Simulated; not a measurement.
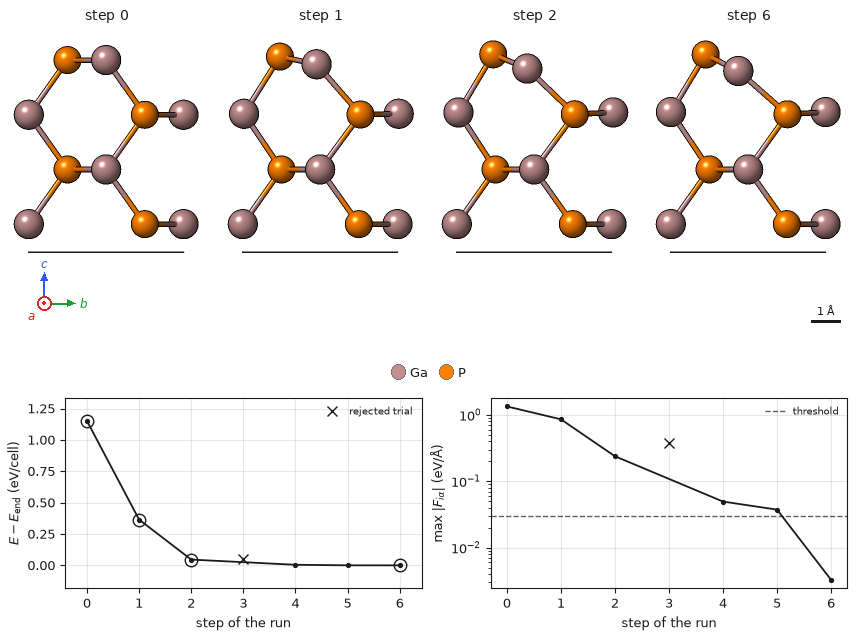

Frames of a constrained relaxation of a slab of composition GaP (cut from the F-43m phase), marked on the history of the run. The picture is a ball-and-stick view of the cell of the calculation, outlined in the plane, without the vacuum (origin shifted), seen along the a axis.

Case: clean slab, lower half held. The slab is the (1 1 0) face of GaP. 8 atoms are held fixed.

Method: DFT PBE, scalar-relativistic, plane waves, PAW. Set-up: plane-wave cutoff 420 eV; k-point mesh 4 × 5 × 1; occupations gaussian; smearing width 0.05 eV; no spin polarisation; dipole correction; atoms relaxed in a fixed cell; force threshold 0.03 eV/Å; at most 70 steps.

What happens along the run?

Answer. The energy falls by 1.152 eV per cell of the calculation in 5 accepted moves (6 points after the start). Largest force component left free by the constraints: 1.3 eV/Å at the start, 0.0033 eV/Å at the end. The line search rejected the trial step at point 3 of the run, counted from 0. The largest moves, 0.52 Å, are those of Ga atoms. Largest moves by element: Ga 0.52 Å, P 0.24 Å. The cell doesn't change. Among the contacts that change: Ga–P 2.384 → 2.461 Å, Ga–P 2.384 → 2.332 Å, Ga–P 2.384 → 2.411 Å, Ga–P 2.384 → 2.374 Å. Among the angles between lasting bonds that change: Ga–P–Ga 109.5° → 92.4°, Ga–P–Ga 109.5° → 95.9°, P–Ga–P 109.5° → 122.5°. Cost: 2.6 min on 4 threads of Intel(R) Xeon(R) Platinum 8375C CPU @ 2.90GHz (Ice Lake) (shared host), peak memory 2.2 GiB. From step 0 to 1: Ga atoms move most (0.19 Å), energy −0.787 eV per cell of the calculation. From step 1 to 2: Ga atoms move most (0.19 Å), energy −0.319 eV per cell of the calculation. From step 2 to 6: Ga atoms move most (0.14 Å), energy −46.1 meV per cell of the calculation.
